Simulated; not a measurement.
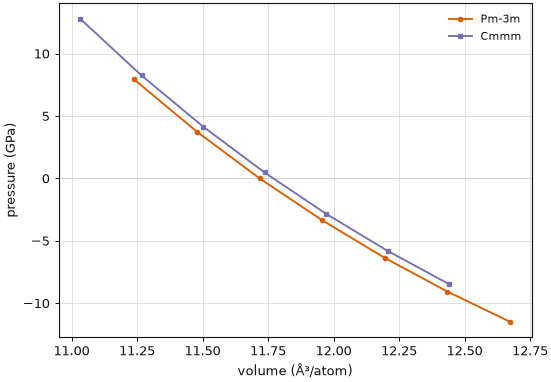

Computed with an electronic-structure code: plane-wave DFT, collinear spins; energies at scaled volumes of the given cell, shape and fractions fixed, counted from the fit's minimum, third-order Birch-Murnaghan fit. Level: PBEsol, collinear spin.

```tsv
setting	value
occupations	Fermi–Dirac
smearing width	0.05 eV
potentials	built-in PAW
wave cutoff	420 eV
density cutoff	1680 eV
```

Caption: Pressure against volume, with one curve for each structure, for AlNi.

Settings that differ: Pm-3m: k mesh 9×9×9; Cmmm: k mesh 10×10×9.

The fitted equilibrium volumes, smallest first, are Pm-3m 11.718, Cmmm 11.769 Å³/atom. The fitted bulk moduli, smallest first, are Cmmm 172.2, Pm-3m 173.7 GPa. For Pm-3m, the pressure falls from 7.93 GPa at volume 11.24 Å³/atom to −11.49 GPa at 12.67 Å³/atom, and changes sign near 11.72 Å³/atom. For Cmmm, the pressure falls from 12.81 GPa at volume 11.03 Å³/atom to −8.47 GPa at 12.44 Å³/atom, and changes sign near 11.77 Å³/atom.

Cost: of two timed runs behind this (PBEsol equation of state; inputs of 2 atoms), the shorter took 19 s of wall time and the longer 55 s, on one thread of Intel Xeon at 2.3 GHz. The hosts were shared with other jobs. The program was a development build.
